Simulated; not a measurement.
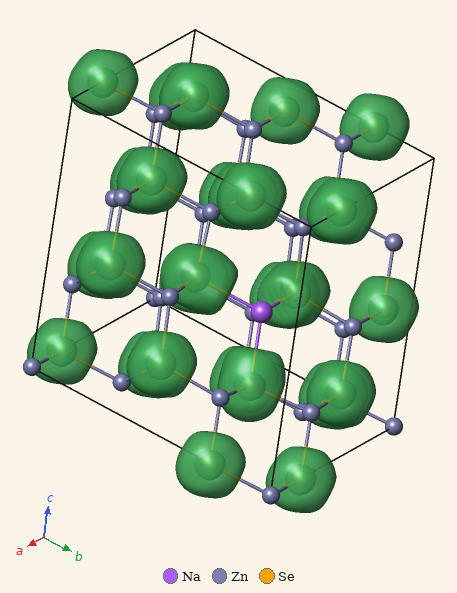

The picture shows: NaZn15Se16 (cell with a defect). Isosurface of the ELF at 0.65 (green), seen slightly off an axis. Core shells and regions of very low density are left out. Sticks mark near contacts.

Spin-polarised.

Level of theory: DFT PBE, scalar-relativistic, plane waves, PAW.

Core electrons are frozen (PAW), and the valence fields are smoothed inside the atomic spheres.

```
CELL_PARAMETERS angstrom
-5.73176 5.73176 -5.73176
-5.73176 -5.73176 5.73176
5.73176 5.73176 5.73176
ATOMIC_POSITIONS crystal
Na 0.75000 0.75000 0.50000
Zn 0.49540 0.00071 0.50000
Zn 0.49540 0.75000 0.75071
Zn 0.25000 0.25000 0.50000
Zn 0.25531 0.00460 0.75460
Zn 0.25000 0.75000 0.00000
Zn 0.00071 0.49540 0.50000
Zn 0.00460 0.25531 0.75460
Zn 0.00460 0.00460 0.00531
Zn 0.00071 0.75000 0.24540
Zn 0.75000 0.49540 0.75071
Zn 0.75000 0.25000 0.00000
Zn 0.75000 0.00071 0.24540
Zn 0.49929 0.49929 0.99469
Zn 0.49929 0.24469 0.24929
Zn 0.24469 0.49929 0.24929
Se 0.02310 0.02310 0.77310
Se 0.75000 0.24659 0.75066
Se 0.75000 0.00066 0.99659
Se 0.49934 0.49934 0.74593
Se 0.50407 0.25341 0.00341
Se 0.49934 0.99593 0.24934
Se 0.24659 0.75000 0.75066
Se 0.25341 0.50407 0.00341
Se 0.25341 0.25341 0.25407
Se 0.24659 0.00066 0.50000
Se 0.00066 0.75000 0.99659
Se 0.99593 0.49934 0.24934
Se 0.00066 0.24659 0.50000
Se 0.75000 0.75000 0.22690
Se 0.75000 0.47690 0.50000
Se 0.47690 0.75000 0.50000
```

Question: What do the ELF domains correspond to?

Answer: At this value the surface marks out 16 regions wrapped around Se (the valence shell of each), counted in one cell of 32 atoms. Regions shared between cells count once. Along the contacts the grid gives the following. Zn–Se (2.43 Å): the ELF is about 0.60 at the midpoint. Na–Se (2.71 Å): the ELF is about 0.70 at the midpoint.

Question: Does the calculation give a band gap?

Answer: It has no gap at the Fermi level at this level of theory.

The PBE relaxation behind this (32 atoms in its input) took 2.4 min (wall time) on 8 threads of Arm Neoverse V1, with a peak memory of 4 GiB. The command was `dft run input.yaml --threads 8 --pin off --max-ram 16384MiB --backend cpu --events-out ev --progress --plain --runs-dir out`. The host was shared, so the time is rough. The program was a development build.
